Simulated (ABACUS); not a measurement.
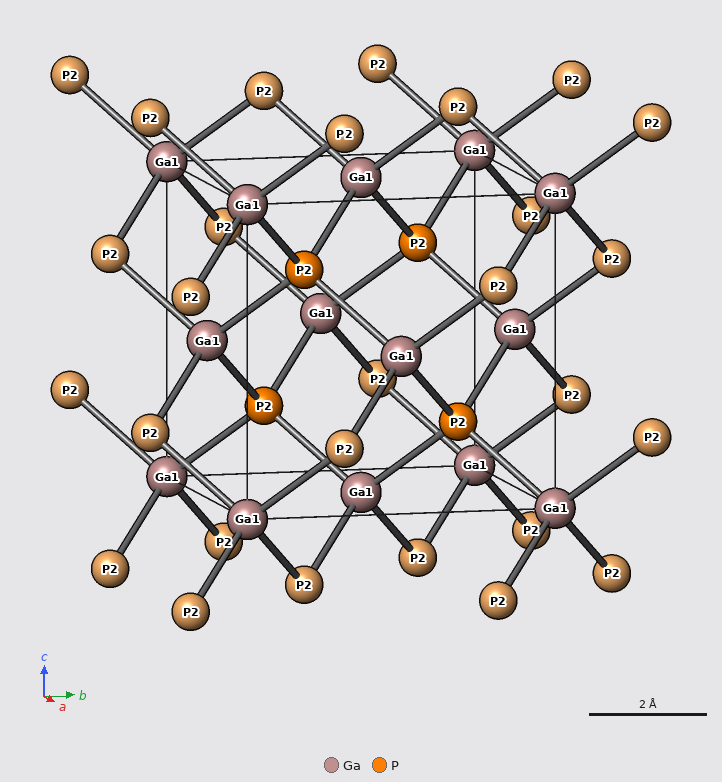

The input geometry (ball-and-stick view of the cell 4 times as large as that of the calculation, set on its symmetry axes, seen slightly off an axis; neighbours outside the cell are drawn fainter; atoms are numbered from 1 in the order of the input). Near neighbours in the crystal (not all of them lie inside the picture): Ga has 4 P at 2.36 Å; P has 4 Ga at 2.36 Å.

# GaP: relaxation of cell and atoms

- system: GaP (2 atoms in the cell)
- method: Kohn-Sham DFT of a periodic cell, RPBE, SSSP 1.3 efficiency PBE (ABACUS 3.10.1)

The structure derives from an entry of the Crystallography Open Database.

The input
```python
"""ABACUS run from a structure file: ASE reads it, the script writes STRU, KPT and INPUT."""
import re
import subprocess
from ase.io import read
from ase.units import Bohr

atoms = read("GaP.xyz")
atoms = atoms[(-atoms.numbers).argsort(kind="stable")]  # ABACUS lists atoms element by element
pseudo = {'Ga': 'Ga.pbe-dn-kjpaw_psl.1.0.0.UPF', 'P': 'P.pbe-n-rrkjus_psl.1.0.0.UPF'}
orbital = {}
magmoms = None
kmesh = [6, 6, 6]
params = {
    'suffix': 'GaP',
    'calculation': 'cell-relax',
    'basis_type': 'pw',
    'pseudo_dir': './',
    'symmetry': 1,
    'dft_functional': 'GGA_X_RPBE+GGA_C_PBE',
    'ecutwfc': 55,
    'pseudo_rcut': 10,
    'nspin': 1,
    'nbands': 13,
    'ks_solver': 'dav',
    'smearing_method': 'fd',
    'smearing_sigma': 0.00367493,
    'scf_thr': 1e-08,
    'scf_nmax': 100,
    'mixing_type': 'broyden',
    'mixing_beta': 0.7,
    'cal_force': 1,
    'cal_stress': 1,
    'ecutrho': 440,
    'relax_nmax': 60,
    'force_thr_ev': 0.02,
    'relax_method': 'cg',
    'out_stru': 1,
    'stress_thr': 0.2,
    'kpar': 4,
}

symbols = atoms.get_chemical_symbols()
elements = list(dict.fromkeys(symbols))
lines = ["ATOMIC_SPECIES"] + [f"{e} {atoms.get_masses()[symbols.index(e)]:.4f} {pseudo[e]}" for e in elements]
if orbital:
    lines += ["", "NUMERICAL_ORBITAL"] + [orbital[e] for e in elements]
lines += ["", "LATTICE_CONSTANT", f"{1 / Bohr:.10f}", "", "LATTICE_VECTORS"]
lines += [" ".join(f"{x:.10f}" for x in v) for v in atoms.cell]
lines += ["", "ATOMIC_POSITIONS", "Direct"]
for e in elements:
    lines += ["", e, "0.0", str(symbols.count(e))]
    for i, p in enumerate(atoms.get_scaled_positions(wrap=False)):
        if symbols[i] == e:
            mag = "" if magmoms is None else " mag " + " ".join(str(x) for x in (magmoms[i] if isinstance(magmoms[i], list) else [magmoms[i]]))
            lines.append(" ".join(f"{x:.10f}" for x in p) + " 1 1 1" + mag)
open("STRU", "w").write("\n".join(lines) + "\n")
open("KPT", "w").write("K_POINTS\n0\nGamma\n%d %d %d 0 0 0\n" % tuple(kmesh))
open("INPUT", "w").write("INPUT_PARAMETERS\n" + "".join(f"{k:<20s}{v}\n" for k, v in params.items()))

done = subprocess.run(['mpirun', '-np', '4', 'abacus'])
if done.returncode:
    raise SystemExit(done.returncode)
log = open("OUT.GaP/running_cell-relax.log").read()
print("final energy (eV):", re.findall(r"FINAL_ETOT_IS (\S+)", log))
```

File GaP.xyz
```
2
Lattice="0.0000000000 2.7252500000 2.7252500000 2.7252500000 0.0000000000 2.7252500000 2.7252500000 2.7252500000 0.0000000000" Properties=species:S:1:pos:R:3 pbc="T T T"
Ga     0.0000000000      0.0000000000      0.0000000000
P      4.0878750000      4.0878750000      4.0878750000
```

File INPUT
```
INPUT_PARAMETERS
suffix              GaP
calculation         cell-relax
basis_type          pw
pseudo_dir          ./
symmetry            1
dft_functional      GGA_X_RPBE+GGA_C_PBE
ecutwfc             55
pseudo_rcut         10
nspin               1
nbands              13
ks_solver           dav
smearing_method     fd
smearing_sigma      0.00367493
scf_thr             1e-08
scf_nmax            100
mixing_type         broyden
mixing_beta         0.7
cal_force           1
cal_stress          1
ecutrho             440
relax_nmax          60
force_thr_ev        0.02
relax_method        cg
out_stru            1
stress_thr          0.2
kpar                4
```

File STRU
```
ATOMIC_SPECIES
Ga 69.7230 Ga.pbe-dn-kjpaw_psl.1.0.0.UPF
P 30.9738 P.pbe-n-rrkjus_psl.1.0.0.UPF

LATTICE_CONSTANT
1.8897261258

LATTICE_VECTORS
0.0000000000 2.7252500000 2.7252500000
2.7252500000 0.0000000000 2.7252500000
2.7252500000 2.7252500000 0.0000000000

ATOMIC_POSITIONS
Direct

Ga
0.0
1
0.0000000000 0.0000000000 -0.0000000000 1 1 1

P
0.0
1
0.7500000000 0.7500000000 0.7500000000 1 1 1
```

File KPT
```
K_POINTS
0
Gamma
6 6 6 0 0 0
```

Launched with:
```bash
OMP_NUM_THREADS=1 python run_abacus.py > log
```

What the program printed
```
ABACUS v3.10.1

               Atomic-orbital Based Ab-initio Computation at UStc

 ------------------------------------------------------------------------------------

 READING GENERAL INFORMATION
                           global_out_dir = OUT.GaP/
                           global_in_card = INPUT
                               pseudo_dir = ./
                              orbital_dir =
                                    DSIZE = 4
                                    GSIZE = 1

 READING UNITCELL INFORMATION
                                    ntype = 2
                  lattice constant (Bohr) = 1.88973
              lattice constant (Angstrom) = 1

 READING ATOM TYPE 1
                               atom label = Ga
                      L=0, number of zeta = 1
                      L=1, number of zeta = 1
                      L=2, number of zeta = 1
             number of atom for this type = 1

 READING ATOM TYPE 2
                               atom label = P
                      L=0, number of zeta = 1
                      L=1, number of zeta = 1
                      L=2, number of zeta = 1
             number of atom for this type = 1

                        TOTAL ATOM NUMBER = 2
DIRECT COORDINATES
    atom                   x                   y                   z     mag                  vx                  vy                  vz
taud_Ga1            0.0000000000        0.0000000000        0.0000000000  0.0000        0.0000000000        0.0000000000        0.0000000000
taud_P1            0.7500000000        0.7500000000        0.7500000000  0.0000        0.0000000000        0.0000000000        0.0000000000

                          Volume (Bohr^3) = 273.178
                             Volume (A^3) = 40.4807

 Lattice vectors: (Cartesian coordinate: in unit of a_0)
                   +0            +2.72525            +2.72525
             +2.72525                  +0            +2.72525
             +2.72525            +2.72525                  +0
 Reciprocal vectors: (Cartesian coordinate: in unit of 2 pi/a_0)
            -0.183469           +0.183469           +0.183469
            +0.183469           -0.183469           +0.183469
            +0.183469           +0.183469           -0.183469
 The esolver type has been set to : ksdft_pw

 !!!!!!!!!!!!!!!!!!!!!!!!!!!!!!!!!!!!!!!!!!!!!!!!!!!!!!!!!
                         NOTICE
 !!!!!!!!!!!!!!!!!!!!!!!!!!!!!!!!!!!!!!!!!!!!!!!!!!!!!!!!!

 PAW POTENTIAL IS NOT SUPPORTED
 CHECK IN FILE : OUT.GaP/warning.log

 !!!!!!!!!!!!!!!!!!!!!!!!!!!!!!!!!!!!!!!!!!!!!!!!!!!!!!!!!
                         NOTICE
 !!!!!!!!!!!!!!!!!!!!!!!!!!!!!!!!!!!!!!!!!!!!!!!!!!!!!!!!!
 Check in file : OUT.GaP/warning.log
```

Standard output
```
ABACUS v3.10.1

               Atomic-orbital Based Ab-initio Computation at UStc

 !!!!!!!!!!!!!!!!!!!!!!!!!!!!!!!!!!!!!!!!!!!!!!!!!!!!!!!!!
                         NOTICE
 !!!!!!!!!!!!!!!!!!!!!!!!!!!!!!!!!!!!!!!!!!!!!!!!!!!!!!!!!

 PAW POTENTIAL IS NOT SUPPORTED
 CHECK IN FILE : OUT.GaP/warning.log

 !!!!!!!!!!!!!!!!!!!!!!!!!!!!!!!!!!!!!!!!!!!!!!!!!!!!!!!!!
                         NOTICE
 !!!!!!!!!!!!!!!!!!!!!!!!!!!!!!!!!!!!!!!!!!!!!!!!!!!!!!!!!
```

File warning.log
```
Pseudopot_upf::read_pseudo_upf201_header  warning : PAW POTENTIAL IS NOT SUPPORTED
```

What the run reported

| quantity | value |
| --- | --- |
| outcome | refused by the program |
| space group (tolerance 0.01 Å) | F-43m (216) |
| electrons treated | 18 |
| hardware | 4 threads of Intel Xeon (Sapphire Rapids), 16 GiB of memory available, shared host |

Diagnosis

The program refused the input: “PAW POTENTIAL IS NOT SUPPORTED”

Cost: the RPBE cell relaxation behind this (2 atoms in its input) lasted 0.87 s of wall time on 4 MPI ranks of Intel Xeon Platinum 8488C (Sapphire Rapids). The machine was shared with other jobs.
